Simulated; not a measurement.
## Run report: PtS$_{2}$, single-point calculation

The run: single-point calculation of PtS$_{2}$ (P-3m1, 3 atoms in the cell). Method and program: DFT, PBE, plane waves, PAW, no spin polarisation.

The structure derives from an entry of the Crystallography Open Database. The geometry comes from this level: r2scan-rvv10 (a point of a series of volumes). It belongs to a series of runs on one base structure; here: volume -8%. Figures and captions count atoms from 1; the log counts them from 0 in places.

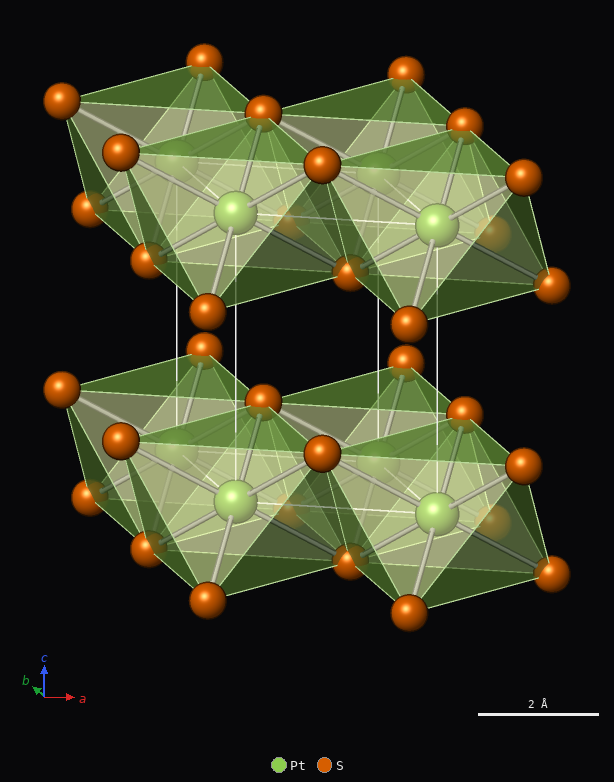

Figure 1. The structure (polyhedral view of the cell of the calculation, seen slightly off an axis; polyhedra are completed across the faces of the cell).

Key numbers:

- outcome: converged
- space group (tolerance 0.01 Å): P-3m1 (164)
- electrons treated: 30
- free energy: −14326.6766 eV
- Fermi energy: 12.550 eV
- gap on the k-point mesh: 0.95 eV
- pressure: 19.13 GPa
- largest force (length of the vector): 1.400 eV/Å
- hardware: 2 threads of Arm Neoverse V1, 24 GiB of memory available, shared host
- peak memory: 0.26 GiB

Warnings of the run: the cutoff is below the recommended one. Spin–orbit coupling is left out, which matters for Pt. The k-point mesh may be coarse for a cell of this size, so the results may not be converged.

Input file:
```yaml
crystal:
  lattice:
    - [3.4552425001, 0.0, 0.0]
    - [-1.7276212501, 2.9923277814, 0.0]
    - [0.0, 0.0, 4.9824078019]
  atoms:
    - { symbol: Pt, position: [0.0, 0.0, 0.0] }
    - { symbol: S, position: [0.3333333333, 0.6666666667, 0.2392542178] }
    - { symbol: S, position: [0.6666666667, 0.3333333333, 0.7607457822] }
kpoints:
  mp_grid: { grid: [6, 6, 2] }
hamiltonian:
  xc: pbe
scf:
  occupations: { method: fermi_dirac, width: 0.02 }
  n_extra_bands: 4
output:
  forces: true
  stress: true
  eigenvalues: true
basis:
  ecutwfc: 260
```

Command:
```bash
dft run input.yaml --threads 2 --pin off --max-ram 3686MiB --backend cpu --events-out ev --progress --plain --runs-dir out
```

The program's output:
```
Warning: basis.ecutwfc = 260 eV is below the records' recommended 420 eV, and the density's cutoff is lower with it unless basis.ecutrho_ratio is high enough to keep the records' density cutoff: compare with a run at a higher cutoff
scf.n_extra_bands = 4 over 15 filled bands (N_el = 30.0): the run solves 19 bands
Engine: dft, aarch64-unknown-linux-gnu
Pseudopotentials: kind: paw
Pseudopotential: Pt, paw, valence charge 18, recommended cutoff 420 eV (normal), Pt.paw
Pseudopotential: S, paw, valence charge 6, recommended cutoff 420 eV (normal), S.paw
Functional definition: PBE
  parameter kappa = 0.804
  parameter beta = 0.06672455060314922
  exchange = pbe_x(kappa = kappa, mu = beta*pi^2/3)
  correlation = pbe_c(beta = beta)
Crystal: 3 atoms, lattice volume = 51.514 Å³
Basis set: ecut = 260 eV, 487 PW (Γ), exchange–correlation on 40×40×54 points (8 copies of the dense FFT grid, shifted against one another)
Bands: 19, of which v1, the nominal top of the filled ones, is band 15 counted from 1 (14 counted from 0)
Symmetry: 12 space group operations
Space group: P-3m1 (ITA 164), of the structure as read, at distance tolerance 3.7e-5 Å
k-points: 14 of 72
Non-local potential: Pt, projectors of the file, l = 0: 3, l = 1: 2, l = 2: 2, l = 3: 1
Non-local potential: S, projectors of the file, l = 0: 2, l = 1: 2, l = 2: 2
PAW form: soft (Blöchl's): semilocal exchange-correlation on the pseudo side does not see the compensation charge
PAW one-centre angular grid: Pt, 590 points (default); XC on 64 Gauss nodes
PAW one-centre angular grid: S, 110 points (default); XC on 64 Gauss nodes
Initial density: superposition of atomic densities (neutral atoms: chi_scale 0, normalization atom), corrected by the library's trained network
Initial wavefunctions: pseudopotential atomic-orbital guess
Functional: x = pbe(κ = 0.804, μ = 0.2195149727645171), c = pbe(β = 0.06672455060314922)
SCF iter   1: F=—  HF=-14326.697033 eV  |F-HF|=—  |Δ(HF+E_count)|=         —  Δρ=1.93e-2  dr2=8.26e-2  ethr=1.77e-3  ⟨swp⟩=5.9  Hψ=1348  notcnv=0
preconditioner: auto → Resta (q_TF=auto, 2.493 Å⁻¹)  ε∞=6.6  [insulator: Δε(μ)=1.049 eV  Ē_g=10.211 eV  σ=0.020 eV  W_gap=1.00  n_scr=20 (ndim 8)  ℏωp=24.3 eV  f_vac=0.012  D(μ)=0.00/eV (n_scr^D=0)  ε∞_Penn≈6.6]
SCF iter   2: F=—  HF=-14326.678158 eV  |F-HF|=—  |Δ(HF+E_count)|=   1.89e-2  Δρ=8.42e-3  dr2=1.37e-2  ethr=2.75e-4  ⟨swp⟩=2.9  Hψ=625  notcnv=0
SCF iter   3: F=—  HF=-14326.676453 eV  |F-HF|=—  |Δ(HF+E_count)|=   1.70e-3  Δρ=3.88e-3  dr2=2.43e-3  ethr=4.58e-5  ⟨swp⟩=2.2  Hψ=356  notcnv=0
SCF iter   4: F=—  HF=-14326.676334 eV  |F-HF|=—  |Δ(HF+E_count)|=   1.19e-4  Δρ=3.02e-4  dr2=4.97e-5  ethr=8.10e-6  ⟨swp⟩=2.0  Hψ=532  notcnv=0
SCF iter   5: F=—  HF=-14326.676628 eV  |F-HF|=—  |Δ(HF+E_count)|=   2.94e-4  Δρ=6.15e-5  dr2=2.42e-6  ethr=1.66e-7  ⟨swp⟩=2.0  Hψ=386  notcnv=0
SCF iter   6: F=—  HF=-14326.676630 eV  |F-HF|=—  |Δ(HF+E_count)|=   2.14e-6  Δρ=1.42e-5  dr2=1.40e-7  ethr=8.06e-9  ⟨swp⟩=2.0  Hψ=418  notcnv=0
SCF iter   7: F=-14326.676630 eV  HF=-14326.676630 eV  |F-HF|=6.05e-9  |Δ(HF+E_count)|=   1.00e-7  Δρ=2.72e-6  dr2=6.80e-9  ethr=3.33e-10  ⟨swp⟩=4.5  Hψ=916  notcnv=0
SCF 1 converged in 7 iterations: F = -14326.676630 eV  dr2 = 6.80e-9
  greatest PAW one-centre occupation: 1.000 electrons in one spin orbital (limit 2), on the Pt atom at site 0 (counted from 0), in its partial waves of l = 0
SCF converged after 7 iterations
Free energy (F): -14326.676630 eV
Harris-Foulkes:  -14326.676630 eV  (|F-HF|=6.05e-9)
Internal energy: -14326.676630 eV  (E = F + TS)
E sigma→0 (E₀):  -14326.676630 eV
Fermi energy:    12.549737 eV
--- Per-component energies (eV) ---
  E_band       = -293.575513
  E_kinetic    = 863.625092
  E_local      = -3008.618166  (includes V_loc(G=0)·N_el)
  E_nonlocal   = 247.860102
  E_hartree    = 1190.942579
  E_xc         = -460.161446
  E_vxc        = -483.366894  (∫ρ·V_xc dr)
  E_paw        = -10651.419961  (= ΣΔE_a)
  E_vpaw       = -294.957807  (= ΣTr[D̂ρ^β])
  E_aug_tail   = 0.000888  (compensation charges beyond the density's cutoff)
  E_ewald      = -2508.905719
  E_smearing   = -0.000000  (= −TS)
  E_closure    = -0.000000  (closes the sum)
  Σ components = -14326.676630   (vs F -14326.676630, Δ=0.00e0)
--- Forces (eV/Å), atoms counted from 1 ---
  atom   1  Pt     0.00000000     0.00000000     0.00000000
  atom   2  S      0.00000000    -0.00000000     1.40003903
  atom   3  S     -0.00000000     0.00000000    -1.40003903
  max |Σ_I F_I| component: 9.25e-18 eV/Å
--- Stress (GPa, compression-positive) ---
       21.323647       0.000000       0.000000
        0.000000      21.323647       0.000000
        0.000000       0.000000      14.741837
  P = ⅓ Tr σ = 19.1297 GPa (191.297 kbar)
--- Band table (eV; the first three rows and the last of 14) ---
  k-point 0: bands = ["-87.9963", "-42.0566", "-42.0566", "-41.9471", "-3.7758", "-0.4401", "4.6220", "4.9465", "4.9465", "7.9384", "7.9384", "9.9890", "11.0345", "11.0345", "12.0883", "14.4834", "14.4834", "16.8131", "18.2715"]
  k-point 1: bands = ["-87.9974", "-42.0661", "-42.0661", "-41.9648", "-3.3958", "-1.3632", "4.9593", "4.9593", "6.1249", "7.8755", "7.8755", "9.2445", "10.7744", "10.7744", "11.1516", "15.1012", "15.1012", "17.6171", "19.8061"]
  k-point 2: bands = ["-87.9965", "-42.0695", "-42.0634", "-41.9532", "-3.3825", "-0.6528", "4.9872", "5.1793", "5.2424", "7.3398", "7.6925", "9.2739", "10.7485", "10.9686", "11.8471", "13.7612", "14.3502", "18.0424", "19.3450"]
  k-point 13: bands = ["-87.9961", "-42.0796", "-42.0796", "-41.9466", "-1.3147", "-1.3147", "5.2318", "5.2318", "5.5092", "7.5371", "7.5371", "8.1214", "8.4314", "10.0900", "10.0900", "14.4425", "14.4425", "19.6898", "20.0849"]
```

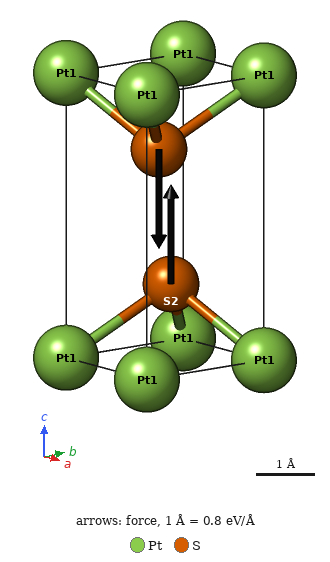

Figure 2. Forces on the atoms as black arrows (ball-and-stick view of the cell of the calculation, seen slightly off an axis; atoms are numbered from 1 in the order of the input). The largest act on S2, S3 (1.40 eV/Å). 

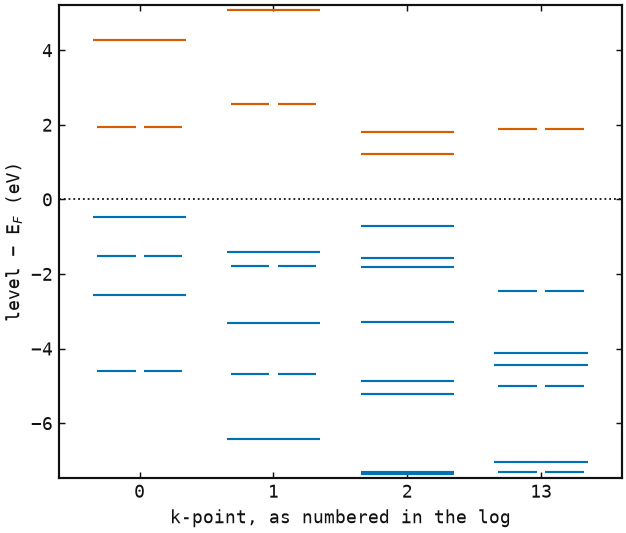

Figure 3. Kohn–Sham levels near the Fermi level (dotted) at the few k-points that the log prints; levels within 0.02 eV of each other stand side by side. Among these points the highest filled and lowest empty levels are 1.67 eV apart; the gap on the full mesh, 0.95 eV, has an edge at a point that isn't printed.
